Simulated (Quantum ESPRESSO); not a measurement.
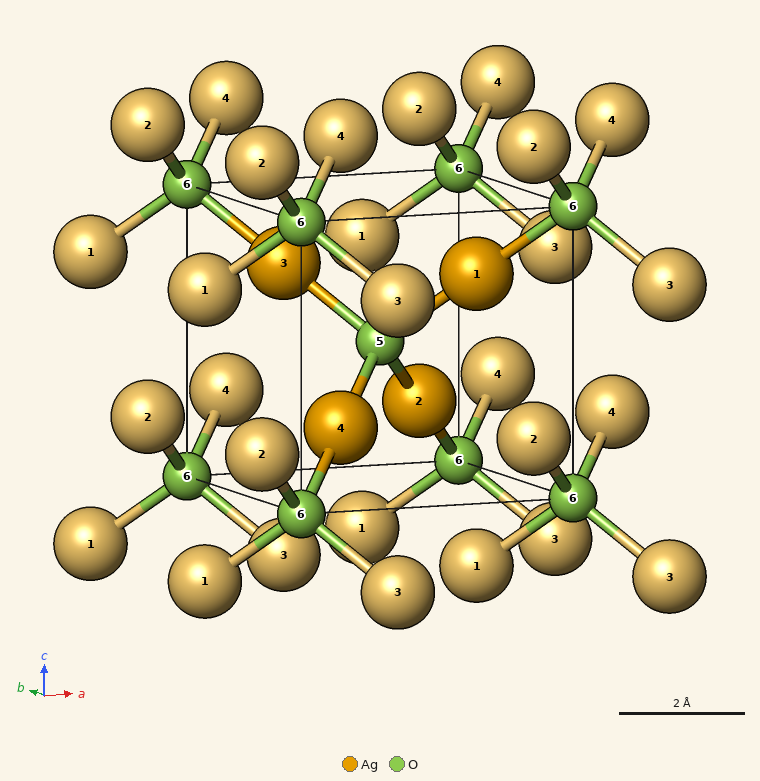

Figure 1. The structure (ball-and-stick view of the cell of the calculation, seen slightly off an axis; neighbours outside the cell are drawn fainter; atoms are numbered from 1 in the order of the input). Near neighbours in the crystal (not all of them lie inside the picture): Ag has 2 O at 2.04 Å; O has 4 Ag at 2.04 Å.

## Run report: Ag₂O, band-structure run (part 1 of 2)

The run: band-structure run of Ag₂O (Pn-3m, 6 atoms in the cell). Method and program: Kohn-Sham DFT of a periodic cell, LDA, GBRV 1.5 LDA, no spin polarisation (Quantum ESPRESSO 7.5).

The structure derives from an entry of the Crystallography Open Database.

**The input**
```
&CONTROL
  calculation = 'scf'
  prefix = 'pwscf'
  outdir = './tmp'
  pseudo_dir = './pseudo'
  tprnfor = .true.
  tstress = .true.
  disk_io = 'low'
/
&SYSTEM
  ibrav = 0
  nat = 6
  ntyp = 2
  ecutwfc = 56
  ecutrho = 448
  nbnd = 57
  occupations = 'smearing'
  smearing = 'fd'
  degauss = 0.00367493
/
&ELECTRONS
  conv_thr = 1.2d-09
  electron_maxstep = 120
  mixing_beta = 0.5
/
ATOMIC_SPECIES
Ag   107.8682 ag_lda_v1.4.uspp.F.UPF
O     15.9990 o_lda_v1.2.uspp.F.UPF
CELL_PARAMETERS angstrom
   4.7180000000    0.0000000000    0.0000000000
   0.0000000000    4.7180000000    0.0000000000
   0.0000000000    0.0000000000    4.7180000000
ATOMIC_POSITIONS crystal
Ag     0.7500000000    0.2500000000    0.7500000000
Ag     0.7500000000    0.7500000000    0.2500000000
Ag     0.2500000000    0.7500000000    0.7500000000
Ag     0.2500000000    0.2500000000    0.2500000000
O      0.5000000000    0.5000000000    0.5000000000
O      0.0000000000    0.0000000000    0.0000000000
K_POINTS automatic
6 6 6 0 0 0
```

**File bands.in**
```
&CONTROL
  calculation = 'bands'
  prefix = 'pwscf'
  outdir = './tmp'
  pseudo_dir = './pseudo'
  disk_io = 'low'
  verbosity = 'high'
/
&SYSTEM
  ibrav = 0
  nat = 6
  ntyp = 2
  ecutwfc = 56
  ecutrho = 448
  nbnd = 57
  occupations = 'smearing'
  smearing = 'fd'
  degauss = 0.00367493
/
&ELECTRONS
  conv_thr = 1d-08
  electron_maxstep = 120
  mixing_beta = 0.5
  diago_full_acc = .true.
  startingwfc = 'random'
/
ATOMIC_SPECIES
Ag   107.8682 ag_lda_v1.4.uspp.F.UPF
O     15.9990 o_lda_v1.2.uspp.F.UPF
CELL_PARAMETERS angstrom
   4.7180000000    0.0000000000    0.0000000000
   0.0000000000    4.7180000000    0.0000000000
   0.0000000000    0.0000000000    4.7180000000
ATOMIC_POSITIONS crystal
Ag     0.7500000000    0.2500000000    0.7500000000
Ag     0.7500000000    0.7500000000    0.2500000000
Ag     0.2500000000    0.7500000000    0.7500000000
Ag     0.2500000000    0.2500000000    0.2500000000
O      0.5000000000    0.5000000000    0.5000000000
O      0.0000000000    0.0000000000    0.0000000000
K_POINTS crystal
60
 0.0000000000  0.0000000000  0.0000000000 1
 0.0000000000  0.0714285714  0.0000000000 1
 0.0000000000  0.1428571429  0.0000000000 1
 0.0000000000  0.2142857143  0.0000000000 1
 0.0000000000  0.2857142857  0.0000000000 1
 0.0000000000  0.3571428571  0.0000000000 1
 0.0000000000  0.4285714286  0.0000000000 1
 0.0000000000  0.5000000000  0.0000000000 1
 0.0714285714  0.5000000000  0.0000000000 1
 0.1428571429  0.5000000000  0.0000000000 1
 0.2142857143  0.5000000000  0.0000000000 1
 0.2857142857  0.5000000000  0.0000000000 1
 0.3571428571  0.5000000000  0.0000000000 1
 0.4285714286  0.5000000000  0.0000000000 1
 0.5000000000  0.5000000000  0.0000000000 1
 0.4545454545  0.4545454545  0.0000000000 1
 0.4090909091  0.4090909091  0.0000000000 1
 0.3636363636  0.3636363636  0.0000000000 1
 0.3181818182  0.3181818182  0.0000000000 1
 0.2727272727  0.2727272727  0.0000000000 1
 0.2272727273  0.2272727273  0.0000000000 1
 0.1818181818  0.1818181818  0.0000000000 1
 0.1363636364  0.1363636364  0.0000000000 1
 0.0909090909  0.0909090909  0.0000000000 1
 0.0454545455  0.0454545455  0.0000000000 1
 0.0000000000  0.0000000000  0.0000000000 1
 0.0357142857  0.0357142857  0.0357142857 1
 0.0714285714  0.0714285714  0.0714285714 1
 0.1071428571  0.1071428571  0.1071428571 1
 0.1428571429  0.1428571429  0.1428571429 1
 0.1785714286  0.1785714286  0.1785714286 1
 0.2142857143  0.2142857143  0.2142857143 1
 0.2500000000  0.2500000000  0.2500000000 1
 0.2857142857  0.2857142857  0.2857142857 1
 0.3214285714  0.3214285714  0.3214285714 1
 0.3571428571  0.3571428571  0.3571428571 1
 0.3928571429  0.3928571429  0.3928571429 1
 0.4285714286  0.4285714286  0.4285714286 1
 0.4642857143  0.4642857143  0.4642857143 1
 0.5000000000  0.5000000000  0.5000000000 1
 0.4545454545  0.5000000000  0.4545454545 1
 0.4090909091  0.5000000000  0.4090909091 1
 0.3636363636  0.5000000000  0.3636363636 1
 0.3181818182  0.5000000000  0.3181818182 1
 0.2727272727  0.5000000000  0.2727272727 1
 0.2272727273  0.5000000000  0.2272727273 1
 0.1818181818  0.5000000000  0.1818181818 1
 0.1363636364  0.5000000000  0.1363636364 1
 0.0909090909  0.5000000000  0.0909090909 1
 0.0454545455  0.5000000000  0.0454545455 1
 0.0000000000  0.5000000000  0.0000000000 1
 0.5000000000  0.5000000000  0.0000000000 1
 0.5000000000  0.5000000000  0.0625000000 1
 0.5000000000  0.5000000000  0.1250000000 1
 0.5000000000  0.5000000000  0.1875000000 1
 0.5000000000  0.5000000000  0.2500000000 1
 0.5000000000  0.5000000000  0.3125000000 1
 0.5000000000  0.5000000000  0.3750000000 1
 0.5000000000  0.5000000000  0.4375000000 1
 0.5000000000  0.5000000000  0.5000000000 1
```

Run on 2 threads of Arm Neoverse V2, 24 GiB of memory available, shared host.

Command:
```bash
OMP_NUM_THREADS=1 mpirun -n 2 pw.x -nk 2 -in pw.in > pw.out
OMP_NUM_THREADS=1 mpirun -n 2 pw.x -nk 2 -in bands.in > bands.out
```

**The program's output**
```
This program is part of the open-source Quantum ESPRESSO suite
     for quantum simulation of materials; please cite
         "P. Giannozzi et al., J. Phys.:Condens. Matter 21 395502 (2009);
         "P. Giannozzi et al., J. Phys.:Condens. Matter 29 465901 (2017);
         "P. Giannozzi et al., J. Chem. Phys. 152 154105 (2020);
          URL
     in publications or presentations arising from this work. More details at

     Message from routine setup:
     using ibrav=0 with symmetry is DISCOURAGED, use correct ibrav instead

     K-points division:     npool     =       2
     Subspace diagonalization in iterative solution of the eigenvalue problem:
     a serial algorithm will be used

     G-vector sticks info
     --------------------
     sticks:   dense  smooth     PW     G-vecs:    dense   smooth      PW
     Sum        2837    1425    421               113705    40243    6355

     Using Slab Decomposition

     bravais-lattice index     =            0
     lattice parameter (alat)  =       8.9157  a.u.
     unit-cell volume          =     708.7130 (a.u.)^3
     number of atoms/cell      =            6
     number of atomic types    =            2
     number of electrons       =        88.00
     number of Kohn-Sham states=           57
     kinetic-energy cutoff     =      56.0000  Ry
     charge density cutoff     =     448.0000  Ry
     scf convergence threshold =      1.2E-09
     mixing beta               =       0.5000
     number of iterations used =            8  plain     mixing
     Exchange-correlation= SLA  PZ   NOGX NOGC
                           (   1   1   0   0   0   0   0)

     celldm(1)=   8.915728  celldm(2)=   0.000000  celldm(3)=   0.000000
     celldm(4)=   0.000000  celldm(5)=   0.000000  celldm(6)=   0.000000

     crystal axes: (cart. coord. in units of alat)
               a(1) = (   1.000000   0.000000   0.000000 )
               a(2) = (   0.000000   1.000000   0.000000 )
               a(3) = (   0.000000   0.000000   1.000000 )

     reciprocal axes: (cart. coord. in units 2 pi/alat)
               b(1) = (  1.000000  0.000000  0.000000 )
               b(2) = (  0.000000  1.000000  0.000000 )
               b(3) = (  0.000000  0.000000  1.000000 )

     PseudoPot. # 1 for Ag read from file:
     ag_lda_v1.4.uspp.F.UPF
     Pseudo is Ultrasoft + core correction, Zval = 19.0
     Generated by new atomic code, or converted to UPF format
     Using radial grid of  887 points,  6 beta functions with:
                l(1) =   0
                l(2) =   0
                l(3) =   1
                l(4) =   1
                l(5) =   2
                l(6) =   2
     Q(r) pseudized with  6 coefficients,  rinner =    1.300   1.300   1.300
                                                       1.300   1.300

     PseudoPot. # 2 for O  read from file:
     o_lda_v1.2.uspp.F.UPF
     Pseudo is Ultrasoft + core correction, Zval =  6.0
     Generated by new atomic code, or converted to UPF format
     Using radial grid of  737 points,  5 beta functions with:
                l(1) =   0
                l(2) =   0
                l(3) =   1
                l(4) =   1
                l(5) =   2
     Q(r) pseudized with  8 coefficients,  rinner =    0.900   0.900   0.900
                                                       0.900   0.900

     atomic species   valence    mass     pseudopotential
     Ag               19.00   107.86820     Ag( 1.00)
     O                 6.00    15.99900     O ( 1.00)

     48 Sym. Ops., with inversion, found (24 have fractional translation)

   Cartesian axes

     site n.     atom                  positions (alat units)
         1        Ag     tau(   1) = (   0.7500000   0.2500000   0.7500000  )
         2        Ag     tau(   2) = (   0.7500000   0.7500000   0.2500000  )
         3        Ag     tau(   3) = (   0.2500000   0.7500000   0.7500000  )
         4        Ag     tau(   4) = (   0.2500000   0.2500000   0.2500000  )
         5        O      tau(   5) = (   0.5000000   0.5000000   0.5000000  )
         6        O      tau(   6) = (   0.0000000   0.0000000   0.0000000  )

     number of k points=    20  Fermi-Dirac smearing, width (Ry)=  0.0037
                       cart. coord. in units 2pi/alat
        k(    1) = (   0.0000000   0.0000000   0.0000000), wk =   0.0092593
        k(    2) = (   0.0000000   0.0000000   0.1666667), wk =   0.0555556
        k(    3) = (   0.0000000   0.0000000   0.3333333), wk =   0.0555556
        k(    4) = (   0.0000000   0.0000000  -0.5000000), wk =   0.0277778
        k(    5) = (   0.0000000   0.1666667   0.1666667), wk =   0.1111111
        k(    6) = (   0.0000000   0.1666667   0.3333333), wk =   0.2222222
        k(    7) = (   0.0000000   0.1666667  -0.5000000), wk =   0.1111111
        k(    8) = (   0.0000000   0.3333333   0.3333333), wk =   0.1111111
        k(    9) = (   0.0000000   0.3333333  -0.5000000), wk =   0.1111111
        k(   10) = (   0.0000000  -0.5000000  -0.5000000), wk =   0.0277778
        k(   11) = (   0.1666667   0.1666667   0.1666667), wk =   0.0740741
        k(   12) = (   0.1666667   0.1666667   0.3333333), wk =   0.2222222
        k(   13) = (   0.1666667   0.1666667  -0.5000000), wk =   0.1111111
        k(   14) = (   0.1666667   0.3333333   0.3333333), wk =   0.2222222
        k(   15) = (   0.1666667   0.3333333  -0.5000000), wk =   0.2222222
        k(   16) = (   0.1666667  -0.5000000  -0.5000000), wk =   0.0555556
        k(   17) = (   0.3333333   0.3333333   0.3333333), wk =   0.0740741
        k(   18) = (   0.3333333   0.3333333  -0.5000000), wk =   0.1111111
        k(   19) = (   0.3333333  -0.5000000  -0.5000000), wk =   0.0555556
        k(   20) = (  -0.5000000  -0.5000000  -0.5000000), wk =   0.0092593

     Dense  grid:   113705 G-vectors     FFT dimensions: (  64,  64,  64)

     Smooth grid:    40243 G-vectors     FFT dimensions: (  48,  48,  48)

     Initial potential from superposition of free atoms

     starting charge      85.9999, renormalised to      88.0000
     Starting wfcs are   60 randomized atomic wfcs

     Self-consistent Calculation

     iteration #  1     ecut=    56.00 Ry     beta= 0.50
     Davidson diagonalization with overlap
     ethr =  1.00E-02,  avg # of iterations =  3.3

     total energy              =   -1244.28917937 Ry
     estimated scf accuracy    <       6.44912733 Ry

     iteration #  2     ecut=    56.00 Ry     beta= 0.50
     Davidson diagonalization with overlap
     ethr =  7.33E-03,  avg # of iterations =  2.0

     total energy              =   -1246.45459544 Ry
     estimated scf accuracy    <       3.91579007 Ry

     iteration #  3     ecut=    56.00 Ry     beta= 0.50
     Davidson diagonalization with overlap
     ethr =  4.45E-03,  avg # of iterations =  2.0

     total energy              =   -1247.09092866 Ry
     estimated scf accuracy    <       0.22462409 Ry

     iteration #  4     ecut=    56.00 Ry     beta= 0.50
     Davidson diagonalization with overlap
     ethr =  2.55E-04,  avg # of iterations =  1.8

     total energy              =   -1247.11292904 Ry
     estimated scf accuracy    <       0.01706567 Ry

     iteration #  5     ecut=    56.00 Ry     beta= 0.50
     Davidson diagonalization with overlap
     ethr =  1.94E-05,  avg # of iterations =  3.4

     total energy              =   -1247.11630931 Ry
     estimated scf accuracy    <       0.00078507 Ry

     iteration #  6     ecut=    56.00 Ry     beta= 0.50
     Davidson diagonalization with overlap
     ethr =  8.92E-07,  avg # of iterations =  5.0

     total energy              =   -1247.11642023 Ry
     estimated scf accuracy    <       0.00003086 Ry

     iteration #  7     ecut=    56.00 Ry     beta= 0.50
     Davidson diagonalization with overlap
     ethr =  3.51E-08,  avg # of iterations =  2.0

     total energy              =   -1247.11642567 Ry
     estimated scf accuracy    <       0.00000465 Ry

     iteration #  8     ecut=    56.00 Ry     beta= 0.50
     Davidson diagonalization with overlap
     ethr =  5.29E-09,  avg # of iterations =  1.6

     total energy              =   -1247.11642642 Ry
     estimated scf accuracy    <       0.00000003 Ry

     iteration #  9     ecut=    56.00 Ry     beta= 0.50
     Davidson diagonalization with overlap
     ethr =  3.39E-11,  avg # of iterations =  3.0

     total energy              =   -1247.11642643 Ry
     estimated scf accuracy    <       0.00000001 Ry

     iteration # 10     ecut=    56.00 Ry     beta= 0.50
     Davidson diagonalization with overlap
     ethr =  1.42E-11,  avg # of iterations =  1.1

     End of self-consistent calculation

          k = 0.0000 0.0000 0.0000 (  4945 PWs)   bands (ev):

   -80.3129 -80.3103 -80.3103 -80.3103 -43.9802 -43.9513 -43.9513 -43.9513
   -43.8434 -43.8434 -43.8283 -43.8283 -43.8283 -43.8212 -43.8212 -43.8212
    -8.1313  -7.3667   3.5389   3.5389   3.5389   5.8287   6.2552   6.2552
     6.4598   6.4598   6.4598   6.7189   6.7189   6.7189   7.4022   7.4022
     7.5674   7.5674   7.5674   7.7733   7.7733   7.7733   7.9749   7.9749
     7.9749  10.5581  10.5581  10.5581  10.5786  12.4389  12.4389  17.6935
    17.6935  17.6935  19.0867  19.1445  19.1445  19.1445  22.7088  22.7088
    22.7088

          k = 0.0000 0.0000 0.1667 (  5025 PWs)   bands (ev):
```

The LDA band structure behind this (6 atoms in its input) took 3.3 min (wall time) on 2 MPI ranks of Arm Neoverse V2. The machine was shared with other jobs.
